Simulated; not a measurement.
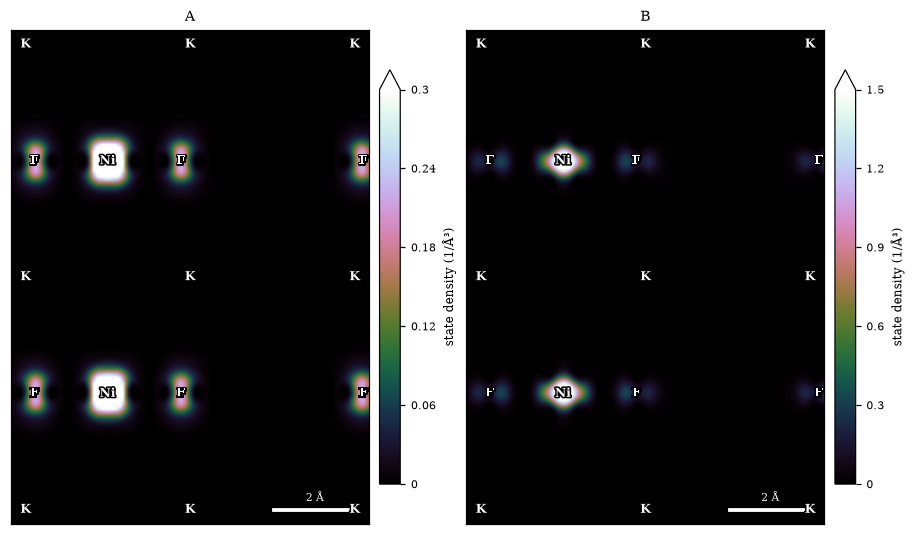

K$_{2}$NiF$_{6}$: densities of the states in two energy windows, on the (011) plane of the conventional cell.

Space group Fm-3m; computed without spin polarisation. The cell comes from a database of computed structures, not from a measurement.

Computed with an electronic-structure code, DFT r2SCAN, scalar-relativistic, plane waves, PAW.

In a PAW calculation such maps are meaningful between the atoms, not at the nuclei.

```
CELL_PARAMETERS angstrom
8.00259 0.00000 0.00000
0.00000 8.00259 0.00000
0.00000 0.00000 8.00259
ATOMIC_POSITIONS crystal
K 0.25000 0.25000 0.25000
K 0.75000 0.75000 0.25000
K 0.75000 0.25000 0.75000
K 0.25000 0.75000 0.75000
K 0.75000 0.25000 0.25000
K 0.25000 0.75000 0.25000
K 0.25000 0.25000 0.75000
K 0.75000 0.75000 0.75000
Ni 0.00000 0.00000 0.00000
Ni 0.50000 0.50000 0.00000
Ni 0.50000 0.00000 0.50000
Ni 0.00000 0.50000 0.50000
F 0.50000 0.27718 0.00000
F 0.00000 0.77718 0.00000
F 0.00000 0.27718 0.50000
F 0.50000 0.77718 0.50000
F 0.00000 0.00000 0.22282
F 0.50000 0.50000 0.22282
F 0.50000 0.00000 0.72282
F 0.00000 0.50000 0.72282
F 0.50000 0.00000 0.27718
F 0.00000 0.50000 0.27718
F 0.00000 0.00000 0.77718
F 0.50000 0.50000 0.77718
F 0.00000 0.22282 0.00000
F 0.50000 0.72282 0.00000
F 0.50000 0.22282 0.50000
F 0.00000 0.72282 0.50000
F 0.77718 0.00000 0.00000
F 0.27718 0.50000 0.00000
F 0.27718 0.00000 0.50000
F 0.77718 0.50000 0.50000
F 0.22282 0.00000 0.00000
F 0.72282 0.50000 0.00000
F 0.72282 0.00000 0.50000
F 0.22282 0.50000 0.50000
```

Q: Match the panels to the energy ranges (zero at the valence-band maximum): −0.6 to 0.0 eV and +2.5 to +3.1 eV.

A: Panel A: −0.6 to 0.0 eV, the top of the valence band, mainly F 2p (70 %) and Ni 3d (30 %).
Panel B: +2.5 to +3.1 eV, the bottom of the conduction band, mainly Ni 3d (50 %) and F 2p (50 %).
The characters are Löwdin shares on a minimal set of atomic orbitals.

Timing: of two timed runs behind this (inputs of 9 atoms), the shorter took 10 s of wall time and the longer 53 s, on 2 threads of Arm Neoverse N1. Launch command: `dft run input.yaml --threads 2 --pin off --max-ram 4096MiB --backend cpu --events-out ev --progress --plain --runs-dir out`. The hosts were shared, and the program was a development build.
